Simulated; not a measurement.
**A point defect in TiO2: densities and their changes**

Supercell: a = 8.66 Å, b = 8.66 Å, c = 8.66 Å, α = 117.15°, β = 101.20°, γ = 110.45°.

All numbers below come from DFT PBE, scalar-relativistic, plane waves, PAW.

Core electrons are frozen (PAW), so the maps are meaningful between the atoms, not at the nuclei.

Part 1: The defect

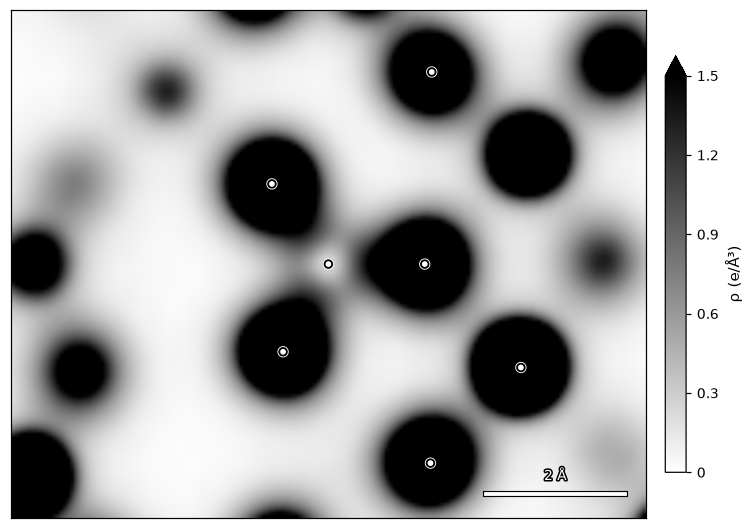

A point defect in TiO2, in a 48-site supercell (relaxed): valence pseudo-density, on a plane through the defect site (centre) and two of its neighbours; periodic copies of the defect may show near the edges. Circles mark nuclei.

Host space group Pbcn; k mesh 2×2×2, Gaussian smearing of 0.05 eV; spin-polarised. Periodic copies of the defect are only 8.7 Å apart, so its states may overlap. The defect started at one place with small seeded moments; other sites and spin states weren't tried.

Which defect is it: an oxygen vacancy, B on a titanium site or a titanium vacancy?

B on a titanium site: the site holds an atom whose density differs from that of its host twins. Counted by group (filled d shells left out), the cell holds 1 valence electron fewer than the perfect one.

Part 2: Spin

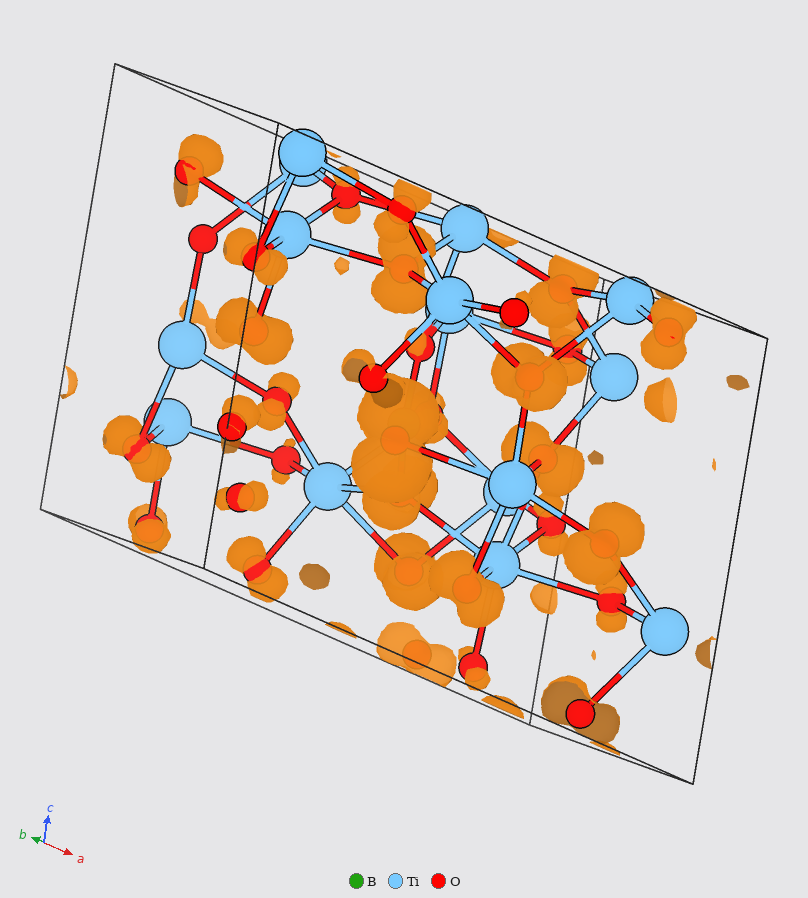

B on a titanium site in TiO2 (48-site supercell, relaxed). Spin density (up less down): orange surfaces at +0.01, none at −0.01 e/Å³, in the supercell (defect at the centre) seen slightly off an axis.

What does the spin density show?

The supercell carries 0.5 μB, not a whole number, so levels are partly filled under the smearing.
- The unpaired spin is partly localised: about 25 % of it stands above the even share that like atoms far from the site hold, and about 25 % lies on the four atoms within 1.5 Å of the site, out of 48.
- Shares are sums over atomic cells sized by the Bader volumes.
- The cell has no gap at its Fermi level, so the moment rests on partly filled levels; PBE's spreading of carriers and the small cell can cause this, and an isolated defect may keep a whole moment.

Part 3: Changing the charge

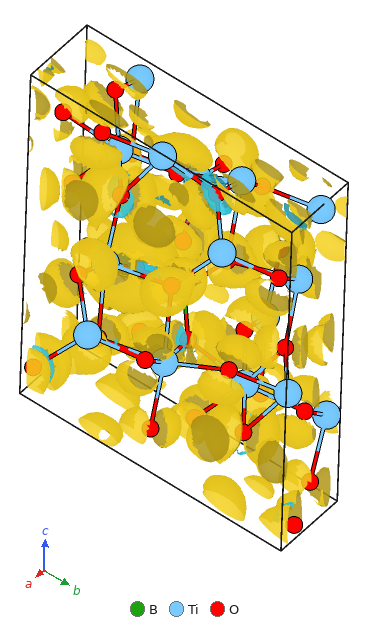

B on a titanium site in TiO2 (48-site supercell, charge −1 at the neutral defect's positions). Change of density from the neutral defect, for each electron added, positive where density is gained: yellow surfaces at +0.003 and cyan ones at −0.003 1/Å³, in the supercell (defect at the centre) seen slightly off an axis (the regions close to the nuclei are left out). Cores are masked to 0.7 Å (B), 1.0 Å (Ti) and 0.6 Å (O).

Host space group Pbcn; k mesh 2×2×2, Gaussian smearing of 0.05 eV; spin-polarised; the charge is compensated by a uniform background, with no correction for the cell's size. The B atom has relaxed 0.9 Å away from where it was put; distances are from its end position. Periodic copies of the defect are only 8.7 Å apart, so its states may overlap. The defect started at one place with small seeded moments; other sites and spin states weren't tried.

Where does the charge come from or go?

The map is the change of the whole density, so it holds the host's screening as well as the carrier: under 10 % of it stands above the even share that like atoms far from the site hold, and about 10 % lies on the four atoms within 1.5 Å of the site, out of 48. The largest shares are on one O atom 1.4 Å from the site (under 10 %). Shares are sums over atomic cells sized by the Bader volumes. The moment goes from 0.5 to 0.0 μB; a value that isn't whole means levels partly filled under the smearing. The neutral cell has no gap at its Fermi level: its highest electrons sit in a partly filled band, so moments needn't be whole; PBE's narrow gaps, its spreading of carriers and the small cell can add to this.

Run times: 2.7 min (neutral defect), 5.9 s (perfect supercell) and 2.5 min (charged defect), on 4 threads of Intel(R) Xeon(R) Platinum 8488C (Sapphire Rapids), on a shared host.
